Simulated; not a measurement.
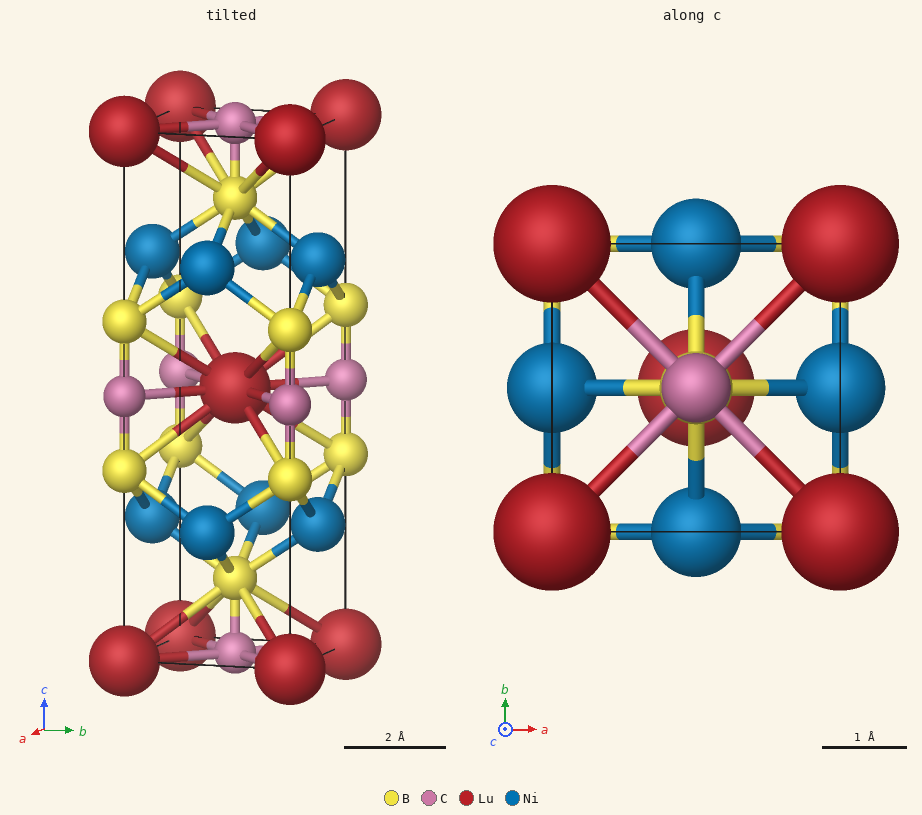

A ball-and-stick rendering, viewed slightly off an axis and along the c axis. The lines enclose the conventional unit cell; boundary atoms appear with their images.

### What composition does the cell have?

LuNi₂B₂C. The cell holds 2 Lu, 4 Ni, 4 B, 2 C, counting shared atoms by their share.

### To which lattice type does it belong?

Body-centred tetragonal.

### Identify the space group.

I4/mmm (No. 139), with B on 4e, C on 2b, Lu on 2a and Ni on 4d.

### What is the topology of the bonding, in broad terms?

The bonds build a three-dimensional framework.

It derives from a structure listed in the Materials Project. It was relaxed at fixed volume with the program, DFT r2SCAN, scalar-relativistic, plane waves, PAW.

A run of the r2SCAN fixed-volume relaxation behind this (6 atoms in its input) needed 4.4 min (wall time) on 4 threads of Arm Neoverse V2, with a peak memory of 1.2 GiB. The host was shared with other jobs. The program was a development build.
